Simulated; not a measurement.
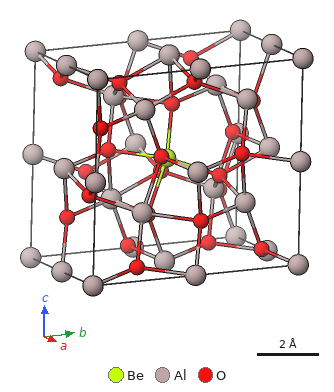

A defect cell of composition BeAl$_{15}$O$_{24}$ (cell charge −1), before the relaxation. A ball-and-stick model of the cell of the calculation (origin shifted), seen slightly off an axis.

Computed with an electronic-structure code, DFT, PBE, plane-wave PAW, default files, scalar-relativistic, frozen cores.

Input file:
```yaml
crystal:
  lattice:
    - [-4.7605, -2.7484759565, 4.3318666667]
    - [4.7605, -2.7484759565, 4.3318666667]
    - [0.0, 5.4969519129, 4.3318666667]
  atoms:
    - { symbol: Be, position: [0.35216, 0.35216, 0.35216] }
    - { symbol: Al, position: [0.85216, 0.85216, 0.35216] }
    - { symbol: Al, position: [0.85216, 0.35216, 0.85216] }
    - { symbol: Al, position: [0.35216, 0.85216, 0.85216] }
    - { symbol: Al, position: [0.14784, 0.14784, 0.14784] }
    - { symbol: Al, position: [0.64784, 0.64784, 0.14784] }
    - { symbol: Al, position: [0.64784, 0.14784, 0.64784] }
    - { symbol: Al, position: [0.14784, 0.64784, 0.64784] }
    - { symbol: Al, position: [0.64784, 0.64784, 0.64784] }
    - { symbol: Al, position: [0.14784, 0.14784, 0.64784] }
    - { symbol: Al, position: [0.14784, 0.64784, 0.14784] }
    - { symbol: Al, position: [0.64784, 0.14784, 0.14784] }
    - { symbol: Al, position: [0.85216, 0.85216, 0.85216] }
    - { symbol: Al, position: [0.35216, 0.35216, 0.85216] }
    - { symbol: Al, position: [0.35216, 0.85216, 0.35216] }
    - { symbol: Al, position: [0.85216, 0.35216, 0.35216] }
    - { symbol: O, position: [0.59666, 0.40334, 0.75] }
    - { symbol: O, position: [0.09666, 0.90334, 0.75] }
    - { symbol: O, position: [0.09666, 0.40334, 0.25] }
    - { symbol: O, position: [0.59666, 0.90334, 0.25] }
    - { symbol: O, position: [0.75, 0.59666, 0.40334] }
    - { symbol: O, position: [0.25, 0.09666, 0.40334] }
    - { symbol: O, position: [0.25, 0.59666, 0.90334] }
    - { symbol: O, position: [0.75, 0.09666, 0.90334] }
    - { symbol: O, position: [0.40334, 0.75, 0.59666] }
    - { symbol: O, position: [0.90334, 0.25, 0.59666] }
    - { symbol: O, position: [0.90334, 0.75, 0.09666] }
    - { symbol: O, position: [0.40334, 0.25, 0.09666] }
    - { symbol: O, position: [0.40334, 0.59666, 0.25] }
    - { symbol: O, position: [0.90334, 0.09666, 0.25] }
    - { symbol: O, position: [0.90334, 0.59666, 0.75] }
    - { symbol: O, position: [0.40334, 0.09666, 0.75] }
    - { symbol: O, position: [0.25, 0.40334, 0.59666] }
    - { symbol: O, position: [0.75, 0.90334, 0.59666] }
    - { symbol: O, position: [0.75, 0.40334, 0.09666] }
    - { symbol: O, position: [0.25, 0.90334, 0.09666] }
    - { symbol: O, position: [0.59666, 0.25, 0.40334] }
    - { symbol: O, position: [0.09666, 0.75, 0.40334] }
    - { symbol: O, position: [0.09666, 0.25, 0.90334] }
    - { symbol: O, position: [0.59666, 0.75, 0.90334] }
total_charge: -1
kpoints:
  mp_grid: { grid: [4, 4, 4] }
scf:
  occupations: { method: fermi_dirac, width: 0.01 }
hamiltonian:
  xc: pbe
  pseudopotentials: { kind: paw, frozen_core: stored }
output:
  forces: true
  stress: true
  populations: true
  efg: { quadrupole_moments_barn: { Be: 0.05288, Al: 0.1466, O: -0.02558 } }
  write_density: true
  write_potential: true
  elf: true
  volumetric_format: npy
relax:
  f_tol: 0.02
  max_steps: 50
```

Launched with:
```bash
dft run input.yaml --threads 4 --pin off --max-ram 8192MiB --backend cpu --events-out ev --progress --plain --runs-dir out
```

> Predict the outcome.

Be1 moves most: 0.50 Å along [1 1 1]. Largest moves by element: Be 0.50 Å, Al 0.14 Å, O 0.10 Å. The cell doesn't change. Some distances before and after: Be1–O19 1.973 → 2.444 Å, Be1–O29 1.854 → 1.628 Å, Al5–O19 1.973 → 1.874 Å, Al5–O30 1.854 → 1.945 Å. Among the angles between lasting bonds that change: O29–Be1–O33 101.2° → 115.7°, Be1–O37–Al12 93.6° → 104.5°, O19–Al5–O36 164.3° → 173.5°. After 7 accepted moves (8 points after the start) the energy has fallen by 0.570 eV per cell of the calculation. The largest force component goes from 1.7 to 0.0037 eV/Å. 1 step only repeated the SCF at the same geometry. The run took 38 s on 4 threads of AMD EPYC 9R45 96-Core Processor (Zen 5) (shared host), peak memory 1.6 GiB.

History of the run:

```json
{"step": "0", "E − E(0), meV/atom": "0.00", "largest force component, eV/Å": "1.7365", "note": ""}
{"step": "1", "E − E(0), meV/atom": "-4.90", "largest force component, eV/Å": "1.1656", "note": ""}
{"step": "2", "E − E(0), meV/atom": "-8.56", "largest force component, eV/Å": "0.6226", "note": ""}
{"step": "3", "E − E(0), meV/atom": "-10.41", "largest force component, eV/Å": "0.5714", "note": ""}
{"step": "4", "E − E(0), meV/atom": "-13.00", "largest force component, eV/Å": "0.3760", "note": ""}
{"step": "5", "E − E(0), meV/atom": "-14.00", "largest force component, eV/Å": "0.2586", "note": ""}
{"step": "6", "E − E(0), meV/atom": "-14.18", "largest force component, eV/Å": "0.1363", "note": ""}
{"step": "7", "E − E(0), meV/atom": "-14.25", "largest force component, eV/Å": "0.0037", "note": ""}
{"step": "8", "E − E(0), meV/atom": "-14.25", "largest force component, eV/Å": "0.0037", "note": "same geometry, SCF repeated"}
```

The end point in the same view:

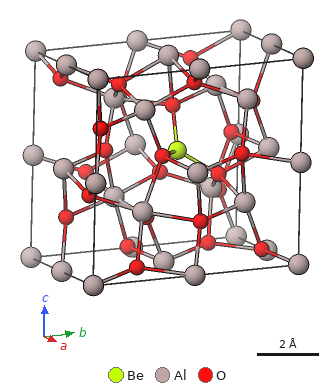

Limits of the set-up: the periodic images lie only 7.0 Å apart, so the values are limited by the cell's size; the cell is charged, on a uniform background, and energies carry no finite-size correction.
